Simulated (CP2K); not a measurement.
# ZnAu: 6 runs along one coordinate

System: ZnAu (Pm-3m, 2 atoms in the cell).
Method: Kohn-Sham DFT of a periodic cell, PBE, GTH-PBE with UZH-TZVP basis, no spin polarisation (CP2K 2026.2).

The 6 runs differ only in the geometry, by an even scaling of the cell at fixed fractional positions. The structure derives from an entry of the Crystallography Open Database.

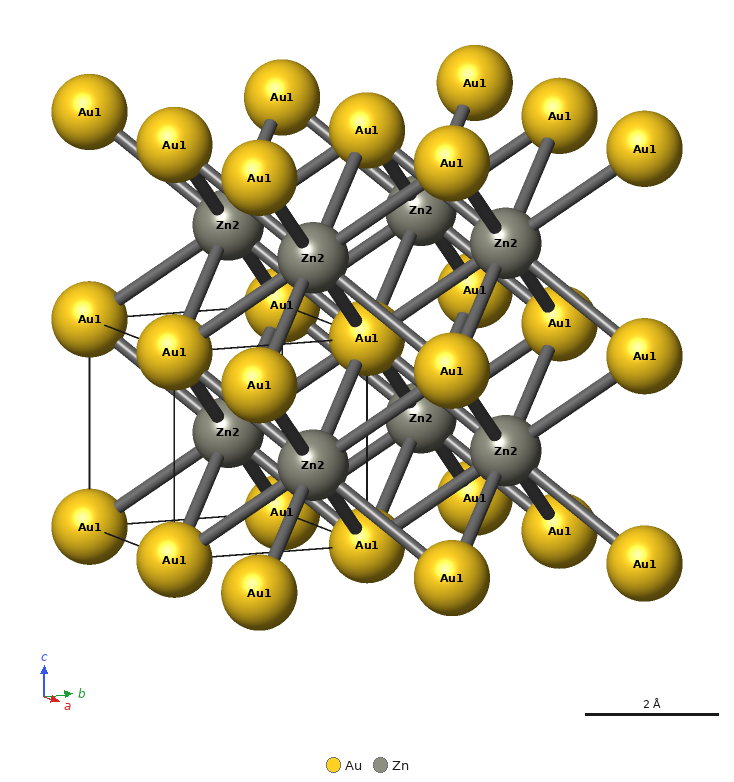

Figure 1. The structure of run 4 (ball-and-stick view of the cell of the calculation, repeated 2 × 2 × 2, seen slightly off an axis; atoms are numbered from 1 in the order of the input).

**Input of run 4**
```
&GLOBAL
  PROJECT znau_eos
  RUN_TYPE ENERGY_FORCE
  PRINT_LEVEL LOW
&END GLOBAL
&FORCE_EVAL
  METHOD QS
  STRESS_TENSOR ANALYTICAL
  &DFT
    BASIS_SET_FILE_NAME BASIS_MOLOPT_UZH
    POTENTIAL_FILE_NAME POTENTIAL_UZH
    WFN_RESTART_FILE_NAME previous-RESTART.kp
    &MGRID
      CUTOFF 500
      REL_CUTOFF 60
      NGRIDS 5
    &END MGRID
    &QS
      METHOD GPW
      EPS_DEFAULT 1.0E-10
    &END QS
    &KPOINTS
      SCHEME MONKHORST-PACK 8 8 8
      GAMMA_CENTERED T
      SYMMETRY T
      SYMMETRY_BACKEND SPGLIB
    &END KPOINTS
    &SCF
      SCF_GUESS RESTART
      EPS_SCF 1.0E-6
      MAX_SCF 100
      ADDED_MOS 13
      CHOLESKY OFF
      EPS_EIGVAL 1.0E-7
      &DIAGONALIZATION ON
        ALGORITHM STANDARD
      &END DIAGONALIZATION
      &MIXING ON
        METHOD BROYDEN_MIXING
        ALPHA 0.4
        BETA 1.5
        NBUFFER 8
      &END MIXING
      &SMEAR ON
        METHOD FERMI_DIRAC
        ELECTRONIC_TEMPERATURE [K] 580.226
      &END SMEAR
    &END SCF
    &XC
      &XC_FUNCTIONAL PBE
      &END XC_FUNCTIONAL
    &END XC
    &PRINT
      &KPOINTS ON
      &END KPOINTS
      &MULLIKEN ON
      &END MULLIKEN
      &MO ON
        ENERGIES T
        OCCUPATION_NUMBERS T
        &EACH
          QS_SCF 0
        &END EACH
        ADD_LAST NUMERIC
      &END MO
    &END PRINT
  &END DFT
  &SUBSYS
    &CELL
      ABC 3.1678416670 3.1678416670 3.1678416670
      ALPHA_BETA_GAMMA 90.0000000000 90.0000000000 90.0000000000
      PERIODIC XYZ
    &END CELL
    &COORD
      SCALED
      Au  0.0000000000 0.0000000000 0.0000000000
      Zn  0.5000000000 0.5000000000 0.5000000000
    &END COORD
    &KIND Au
      BASIS_SET TZVP-MOLOPT-PBE-GTH-q11
      POTENTIAL GTH-PBE-q11
    &END KIND
    &KIND Zn
      BASIS_SET TZVP-MOLOPT-PBE-GTH-q12
      POTENTIAL GTH-PBE-q12
    &END KIND
    &PRINT
      &ATOMIC_COORDINATES ON
      &END ATOMIC_COORDINATES
      &CELL ON
      &END CELL
      &SYMMETRY ON
      &END SYMMETRY
    &END PRINT
  &END SUBSYS
  &PRINT
    &FORCES ON
    &END FORCES
    &STRESS_TENSOR ON
    &END STRESS_TENSOR
  &END PRINT
&END FORCE_EVAL
```

Command:
```bash
OMP_NUM_THREADS=1 cp2k.psmp -i znau_eos.inp -o znau_eos.out
```

Lattice vectors (Å) and fractional positions of run 4:
```
   3.167842    0.000000    0.000000
   0.000000    3.167842    0.000000
   0.000000    0.000000    3.167842
Au  0.000000  0.000000  0.000000
Zn  0.500000  0.500000  0.500000
```

Run 3 differs from it as follows:
```diff
-      ABC 3.1678416670 3.1678416670 3.1678416670
+      ABC 3.1258785582 3.1258785582 3.1258785582
```

**Results, with one run withheld**

```csv
run,volume per atom (Å³),"free energy per atom, from the lowest run given (meV)",pressure (GPa)
1,14.648,95.22,18.77
2,14.960,62.86,14.58
3,15.272,?,?
4,15.895,8.41,4.68
5,16.207,1.85,2.11
6,16.518,0.00,−0.16
```

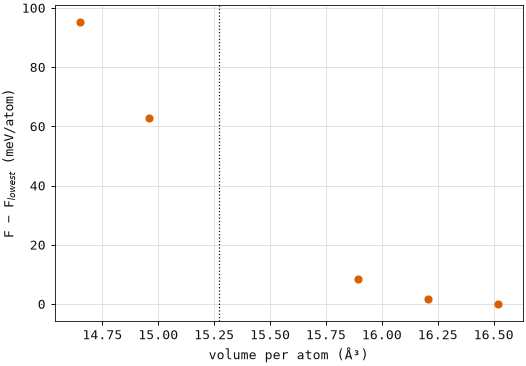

Figure 2. Free energy per atom of the runs given; the dotted line marks run 3.

What should run 3 give?

A cubic polynomial in V^(−2/3) (the Birch–Murnaghan form), fitted to the 5 runs given, misses them by under 0.01 meV per atom. With x = V^(−2/3) − 0.16005 Å⁻², it reads F = 18.708 + 6626.8 x + 6.0092e+05 x² + 2.5353e+06 x³ (meV per atom). At run 3 it gives 38.17 meV per atom, and the run itself gives 38.17. The slope of the fit gives a pressure −dF/dV of 10.87 GPa there, and the run prints 10.87 GPa. The fit has its minimum at 16.494 Å³ per atom, where V d²F/dV² gives 115 GPa: the bulk modulus at this level, since symmetry fixes the shape and the positions.

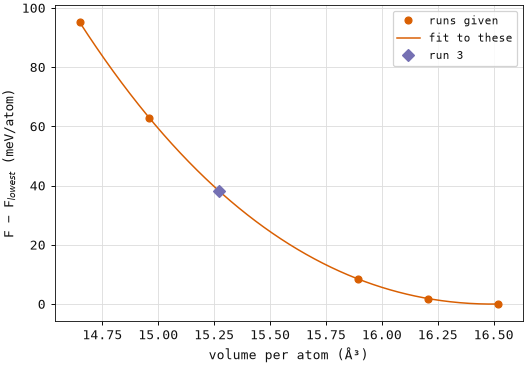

Figure 3. The fit and the withheld run.

**Some lines of the output (run 3)**
```
[...]
 CELL| Volume [angstrom^3]:                                            30.543324
 CELL_REF| Volume [angstrom^3]:                                        30.543324
                        Smear method:                                FERMI_DIRAC
  Step     Update method      Time    Convergence         Total energy    Change
  Fermi energy:                                                 0.34277982813151
  Total energy:                                               -93.72070760423459
  Total energy (extrapolated to T->0):                        -93.72066077684279
 MO| E(Fermi):            0.342780 a.u.          9.327513 eV
 MO| Band gap:            0.174191 a.u.          4.739969 eV
```

Notes: Spin–orbit coupling is left out, which matters for Au.

Run times: 6 timed runs behind this (PBE single point; inputs of 2 atoms) needed 79 s to 2 min of wall time each (median 88 s), on one thread of Arm Neoverse V2. The hosts were shared with other jobs.
